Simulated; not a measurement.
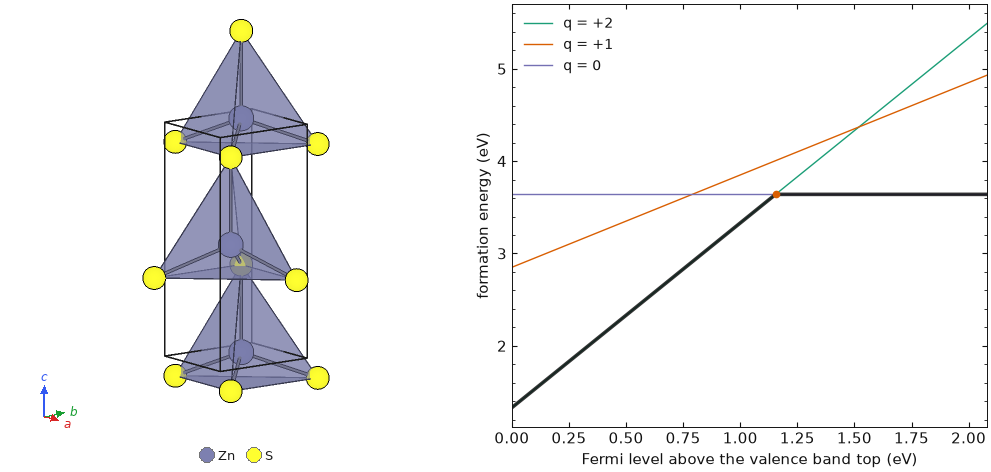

**Figure.** Formation energy of each charge state against the Fermi level for vacancy (removed S) in ZnS. The thick line follows the lowest charge state; the axis spans the host's computed gap. The cell is drawn beside the plot.

The stable charge changes at 1.16 eV (+2/0) above the valence band top. Of the charges run, the lowest is +2 at the valence band top, +2 at mid-gap and 0 at the conduction band bottom, 2.08 eV higher. Charge +1 is never the lowest although its neighbours on both sides are, a negative-U behaviour. With the Fermi level at mid-gap the formation energy is 3.4 eV against the elements' standard states.

Computed with an electronic-structure code: charge states of a point defect in a periodic supercell, each relaxed, energies over the elements' standard states with the Fermi level at the host's valence band top, point-charge and potential alignment terms added, no band filling term, levels over that top; plane waves with PAW datasets; energies extrapolated to zero smearing. Level: PBE, allowed.

- host atoms in supercell: 48
- wave cutoff: 420 eV
- k mesh: 2×2×2
- occupations: Gaussian
- smearing width: 0.01 eV
- k shift: (0, 0, 0) (mesh steps)
- start displacement: 0 Å
- defect kind: vacancy
- removed element: S
- added element: none
- defect place: (0.3333, 0.6667, 0.3747) (fraction of the host cell vector)
- host gap: 2.081 eV
- static dielectric xx yy zz: (9, 9, 9.61)

Cell as given: a = 3.844 Å, b = 3.844 Å, c = 6.305 Å, α = 90.00°, β = 90.00°, γ = 120.00°; 4 atoms.

Note: charged cell in a neutralising background; coarse k mesh; fractional moment from partly filled bands; narrow smearing for a metal; small supercell; symmetry that the supercell leaves at the site kept.

Wall times: PBE single point (48 atoms), 28 s on 4 threads of Arm Neoverse V1; PBE relaxation (3 runs, 47 atoms), 2.3 to 6.9 min each on 4 threads of virtual AMD Turin (Zen 5). Launch command of the longest: `dft run input.yaml --threads 4 --pin off --max-ram 10240MiB --backend cpu --events-out ev --progress --plain --runs-dir out`. The times give a sense of scale, and aren't a controlled comparison. The machines were shared with other jobs. The program was a development build.
